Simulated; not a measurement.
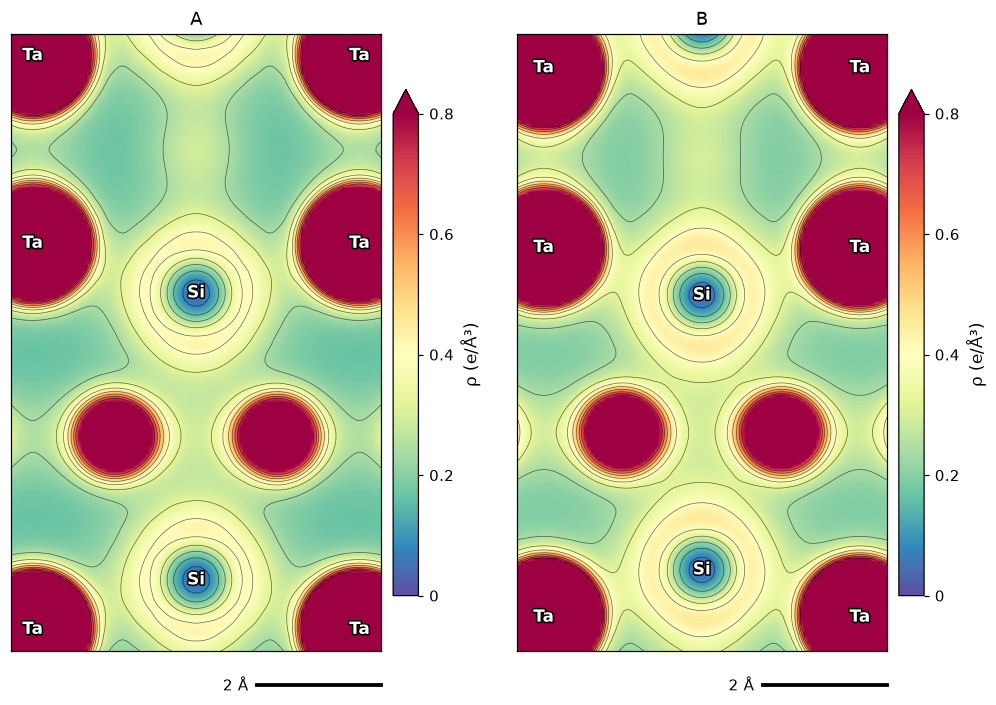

Ta2Si. The valence pseudo-density of two cells that differ in size and shape, on the (110) plane of each (indices in the axes of the calculation cell), at one length scale and on one colour scale; one has 16.5 and the other 18.0 Å³ an atom.

Space group I4/mcm; a cell that goes back to a database of computed crystals (as listed there, or changed since), not necessarily the ambient phase.

All numbers below come from an electronic-structure code, DFT r2SCAN, scalar-relativistic, plane waves, PAW.

The larger cell:

```yaml
crystal:
  lattice:
    - [-3.26916, 3.26916, 2.52470]
    - [3.26916, -3.26916, 2.52470]
    - [3.26916, 3.26916, -2.52470]
  atoms:
    - { symbol: Ta, position: [0.66358, 0.83642, 0.50000] }
    - { symbol: Ta, position: [0.83642, 0.33642, 0.17283] }
    - { symbol: Ta, position: [0.33642, 0.16358, 0.50000] }
    - { symbol: Ta, position: [0.16358, 0.66358, 0.82717] }
    - { symbol: Si, position: [0.25000, 0.25000, 0.00000] }
    - { symbol: Si, position: [0.75000, 0.75000, 0.00000] }
```

The smaller cell: a = 5.096 Å, b = 5.096 Å, c = 5.096 Å, α = 104.21°, β = 104.21°, γ = 120.61°.

Question: Which panel shows the smaller cell, and what does the compression change?

Answer: Panel B is the smaller cell, by 8 % in volume. From the larger cell to the smaller, the shortest Ta–Si contact goes from 2.75 to 2.66 Å, and the density at its midpoint from 0.3 to 0.34 e/Å³; the pressure goes from −21 to −6 GPa.

Time and hardware: of two timed runs behind this (r2SCAN single point; inputs of 6 atoms), the shorter took 1.7 min of wall time and the longer 1.8 min, on one thread of Arm Neoverse V1. Launch command: `dft run input.yaml --threads 1 --pin off --max-ram 2560MiB --backend cpu --events-out ev --progress --plain --runs-dir out`. The hosts were shared, so the times are rough. The program was a development build.
